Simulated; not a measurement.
## Electronic structure of Ba₂LaTaO₆ (cell with a defect) in real space

The calculation's input:

```
crystal:
  lattice:
    - [-6.121958709, 0.0, 0.0]
    - [-3.0609793545, 5.3017717629, 1.8e-09]
    - [-3.0609793545, 1.7672572576, -9.7704975564]
  atoms:
    - { symbol: Ba, position: [0.8733791738, 0.8733791738, 0.3798624786] }
    - { symbol: Ba, position: [0.3733791738, 0.3733791738, 0.8798624786] }
    - { symbol: Ba, position: [0.6266208262, 0.6266208262, 0.1201375214] }
    - { symbol: Ba, position: [0.1266208262, 0.1266208262, 0.6201375214] }
    - { symbol: La, position: [0.5, 0.5, 0.5] }
    - { symbol: La, position: [0.0009527191, 0.0018222689, 0.9988950087] }
    - { symbol: O, position: [0.9114234775, 0.295458101, 0.3677361793] }
    - { symbol: O, position: [0.9253822422, 0.4114234775, 0.8677361793] }
    - { symbol: O, position: [0.4253822422, 0.9114234775, 0.3677361793] }
    - { symbol: O, position: [0.795458101, 0.9253822422, 0.8677361793] }
    - { symbol: O, position: [0.295458101, 0.4253822422, 0.3677361793] }
    - { symbol: O, position: [0.0885765225, 0.704541899, 0.6322638207] }
    - { symbol: O, position: [0.5885765225, 0.204541899, 0.1322638207] }
    - { symbol: O, position: [0.704541899, 0.5746177578, 0.6322638207] }
    - { symbol: O, position: [0.204541899, 0.0746177578, 0.1322638207] }
    - { symbol: O, position: [0.5746177578, 0.0885765225, 0.6322638207] }
    - { symbol: O, position: [0.0746177578, 0.5885765225, 0.1322638207] }
    - { symbol: Ta, position: [0.7581845633, 0.7513528324, 0.7469769855] }
    - { symbol: Ta, position: [0.25, 0.25, 0.25] }
    - { symbol: O, position: [0.6880277514, 0.2497208817, 0.2839169151] }
  host:
    lattice:
      - [3.0609793545, 1.7672572527, 4.8852487791]
      - [-3.0609793545, 1.7672572527, 4.8852487791]
      - [0.0, -3.5345145102, 4.8852487773]
    atoms:
      - { symbol: Ba, position: [0.7467583476, 0.7467583476, 0.7467583476] }
      - { symbol: Ba, position: [0.2532416524, 0.2532416524, 0.2532416524] }
      - { symbol: La, position: [0.0, 0.0, 0.0] }
      - { symbol: O, position: [0.7208403432, 0.2068815785, 0.3368057196] }
      - { symbol: O, position: [0.2068815785, 0.3368057196, 0.7208403432] }
      - { symbol: O, position: [0.3368057196, 0.7208403432, 0.2068815785] }
      - { symbol: O, position: [0.2791596568, 0.7931184215, 0.6631942804] }
      - { symbol: O, position: [0.6631942804, 0.2791596568, 0.7931184215] }
      - { symbol: O, position: [0.7931184215, 0.6631942804, 0.2791596568] }
      - { symbol: Ta, position: [0.5, 0.5, 0.5] }
basis:
  ecutwfc: 420
  xc_grid: 2
kpoints:
  mp_grid: { grid: [2, 2, 2], shift: [0.0, 0.0, 0.0] }
hamiltonian:
  xc: pbesol
scf:
  occupations: { method: gaussian, width: 0.02 }
output:
  forces: true
  stress: false
  eigenvalues: true
  charged_corrections: { defect_position: [0.41142348, 0.7954581, 0.86773618] }
  write_density: true
  write_potential: true
  elf: true
  volumetric_format: npy
relax:
  adjacent_minimum: "off"
  f_tol: 0.03
  max_steps: 40
```

Command:

```sh
dft run input.yaml --threads 8 --pin off --max-ram 14336MiB --backend cpu --events-out ev --progress --plain --runs-dir out
```

The fields are those of the relaxed geometry.

Method: DFT PBEsol, scalar-relativistic, plane waves, PAW.

Core electrons are frozen (PAW), and the valence fields are smoothed inside the atomic spheres.

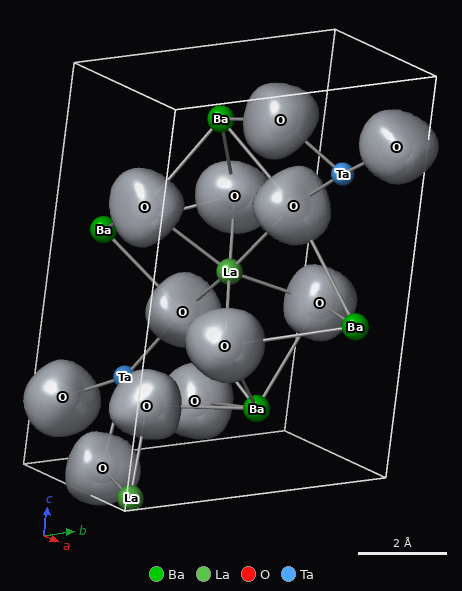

Figure 1. Isosurface of the electron localisation function at 0.7 (grey), seen slightly off an axis. Only the valence region is drawn (cores and ρ < 0.01 e/Å³ removed). Sticks mark near contacts.

Q: Describe the localisation domains.

A: At this value the surface marks out twelve regions wrapped around O (the valence shell of each), counted in one cell of 20 atoms. Any copies at cell faces, edges or corners count once. Along the contacts the grid gives the following. Ta–O (1.86 Å): the ELF peaks at about 0.80 in the valence shell of O, 0.6 Å from its nucleus, and drops to about 0.30 between the two atoms (no localised pair shows between them). La–O (2.24 Å): the ELF peaks at about 0.85 in the valence shell of O, 0.6 Å from its nucleus, and drops to about 0.30 between the two atoms (a closed-shell, largely ionic contact).

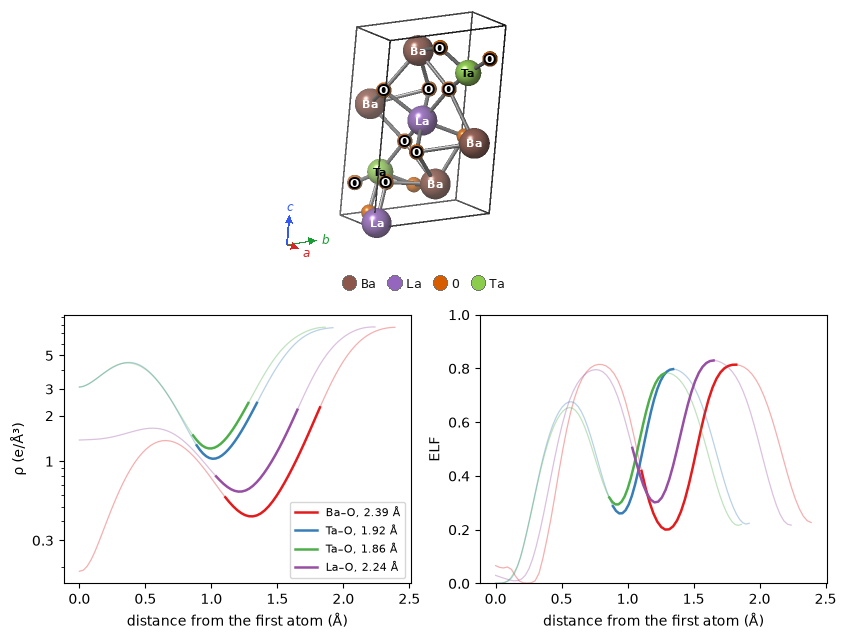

Figure 2. Valence charge density (pseudo) and ELF along straight lines between neighbouring atoms. Thin, pale parts lie inside the atomic spheres. The structure is drawn too.

Q: Compare the contacts.

A: Ba–O (2.39 Å): the density is about 0.48 e/Å³ at the midpoint; the ELF is about 0.25 at the midpoint (a largely ionic contact).
Ta–O (1.92 Å): the density is about 1.1 e/Å³ at the midpoint; the ELF peaks at about 0.80 in the valence shell of O, 0.6 Å from its nucleus, and drops to about 0.25 between the two atoms (no shared electron pair shows on this line).
Ta–O (1.86 Å): ρ at the midpoint is about 1.3 e/Å³; the ELF peaks at about 0.80 in the valence shell of O, 0.6 Å from its nucleus, and drops to about 0.30 between the two atoms (no shared electron pair shows on this line).
La–O (2.24 Å): ρ at the midpoint is about 0.68 e/Å³; the ELF peaks at about 0.85 in the valence shell of O, 0.6 Å from its nucleus, and drops to about 0.30 between the two atoms: a largely ionic contact.

Q: Does the calculation make it a metal, or give it a gap?

A: It is gapped, with a Kohn–Sham gap of 2.4 eV at the computed k-points (the band edges may lie off the mesh, which would make the gap smaller).

The PBEsol relaxation behind this (20 atoms in its input) needed 2 min of wall time on 8 threads of Arm Neoverse N1, with a peak memory of 1.6 GiB. The machine was shared, and the program was a development build.
